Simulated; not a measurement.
TiGa15P16 (cell charge +1, with a compensating background) (cell with a defect)

The calculation's input:

```
crystal:
  lattice:
    - [-5.4384489046, 5.4384489046, -5.4384489046]
    - [5.4384489046, -5.4384489046, -5.4384489046]
    - [-5.4384489046, -5.4384489046, 5.4384489046]
  atoms:
    - { symbol: Ti, position: [0.4993468079, 0.2504758659, 0.2498042706], spin: 2.0 }
    - { symbol: Ga, position: [0.2495466434, 0.2504850118, 0.5033325474] }
    - { symbol: Ga, position: [-0.0005601059, 0.2504846085, 0.7498131001] }
    - { symbol: Ga, position: [0.7529610817, 0.0005739705, 0.2497861599] }
    - { symbol: Ga, position: [0.7529390144, 0.2504786544, -9.91199e-05] }
    - { symbol: Ga, position: [0.4994776391, 0.00057083, 0.5032816853] }
    - { symbol: Ga, position: [0.2459865061, -0.0030020438, 0.7464086746] }
    - { symbol: Ga, position: [-0.0005645159, 0.7505018623, 0.2498049694] }
    - { symbol: Ga, position: [0.9960251521, 0.9969761157, 0.9962877908] }
    - { symbol: Ga, position: [0.7493773138, 0.7538750849, 0.4997341762] }
    - { symbol: Ga, position: [0.4994105424, 0.7504626161, 0.7497796857] }
    - { symbol: Ga, position: [0.2495338146, 0.5039886326, 0.2497960239] }
    - { symbol: Ga, position: [0.2459814449, 0.747084084, -0.0036644085] }
    - { symbol: Ga, position: [0.0028496896, 0.500372652, 0.4996794681] }
    - { symbol: Ga, position: [0.7493919499, 0.5004004548, 0.7531973388] }
    - { symbol: Ga, position: [0.4994721309, 0.5039633138, -0.000108015] }
    - { symbol: P, position: [0.4994827539, -0.0021731622, 0.2498011161] }
    - { symbol: P, position: [0.2489642856, 0.9999700498, 0.4992513345] }
    - { symbol: P, position: [0.9995145457, 1.0010408018, 0.7498478192] }
    - { symbol: P, position: [0.7499547053, 0.7504466609, 0.2498153681] }
    - { symbol: P, position: [0.7488695299, 0.999946741, 0.9992579653] }
    - { symbol: P, position: [0.4994571892, 0.7504338249, 0.5003089724] }
    - { symbol: P, position: [0.2499742213, 0.7505037932, 0.7498357389] }
    - { symbol: P, position: [-0.0005976792, 0.501010821, 0.2497886117] }
    - { symbol: P, position: [0.9995098725, 0.7505358115, 1.0003627607] }
    - { symbol: P, position: [0.7521203423, 0.5031319927, 0.502452089] }
    - { symbol: P, position: [0.4994776587, 0.5009983725, 0.7497665287] }
    - { symbol: P, position: [0.2466514334, 0.2504822584, 0.2497989905] }
    - { symbol: P, position: [0.2489589535, 0.4999225299, -0.0007094344] }
    - { symbol: P, position: [0.999405644, 0.2504782991, 0.500323681] }
    - { symbol: P, position: [0.7499600099, 0.2504849556, 0.7497714879] }
    - { symbol: P, position: [0.4994753283, 0.2504835121, -0.0028441773] }
  host:
    lattice:
      - [0.0, 2.7192244523, 2.7192244523]
      - [2.7192244523, 0.0, 2.7192244523]
      - [2.7192244523, 2.7192244523, 0.0]
    atoms:
      - { symbol: Ga, position: [0.0, 0.0, 0.0] }
      - { symbol: P, position: [0.75, 0.75, 0.75] }
total_charge: 1
basis:
  ecutwfc: 420
  xc_grid: 2
kpoints:
  mp_grid: { grid: [2, 2, 2], shift: [0.5, 0.5, 0.5] }
hamiltonian:
  xc: pbesol
scf:
  occupations: { method: gaussian, width: 0.01 }
output:
  forces: true
  stress: false
  eigenvalues: true
  populations: true
  charged_corrections:
    defect_position: [0.5, 0.25, 0.25]
    epsilon: [[12.6252, 0.0, 0.0], [0.0, 12.6252, 0.0], [0.0, 0.0, 12.6252]]
  write_density: true
  write_potential: true
  elf: true
  volumetric_format: npy
magnetization:
  spin_polarized: true
relax:
  adjacent_minimum: "off"
  f_tol: 0.025
  max_steps: 45
```

Launched as:

```sh
dft run input.yaml --threads 4 --pin off --max-ram 8192MiB --backend cpu --events-out ev --progress --plain --runs-dir out
```

The fields are those of the relaxed geometry.

The program warned that a starting moment wasn't kept; spin-polarised, but the moments vanished.

These are results of DFT PBEsol, scalar-relativistic, plane waves, PAW, not measurements.

Question: What can the converged valence pseudo-density and electron localisation function tell about the bonding?

Answer: Ga–P (2.35 Å): ρ at the midpoint is about 0.53 e/Å³; the ELF peaks at about 0.90 in the valence shell of P, 0.7 Å from its nucleus, and is about 0.75 at the midpoint.
Ti–P (2.38 Å): ρ at the midpoint is about 0.57 e/Å³; the ELF peaks at about 0.90 in the valence shell of P, 0.7 Å from its nucleus, and is about 0.70 at the midpoint.

Question: Does the calculation make it a metal, or give it a gap?

Answer: It is gapped, with a Kohn–Sham gap of 1.2 eV at the computed k-points (the band edges may lie off the mesh, which would make the gap smaller).

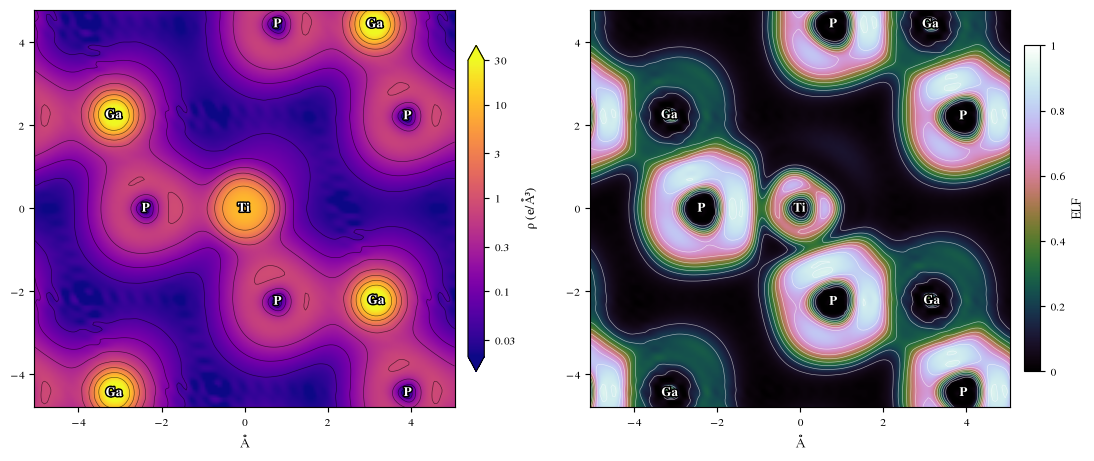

Computed valence pseudo-density and electron localisation function on the (010) plane of the calculation cell, in this order. 

The density is the valence pseudo-density of a PAW calculation; it isn't the true density close to the nuclei.

Cost: the PBEsol relaxation behind this (32 atoms in its input) needed 1.8 min on 4 threads of Intel Xeon at 2.7 GHz, with a peak memory of 2.6 GiB. The machine was shared, so the time is rough. The program was a development build.
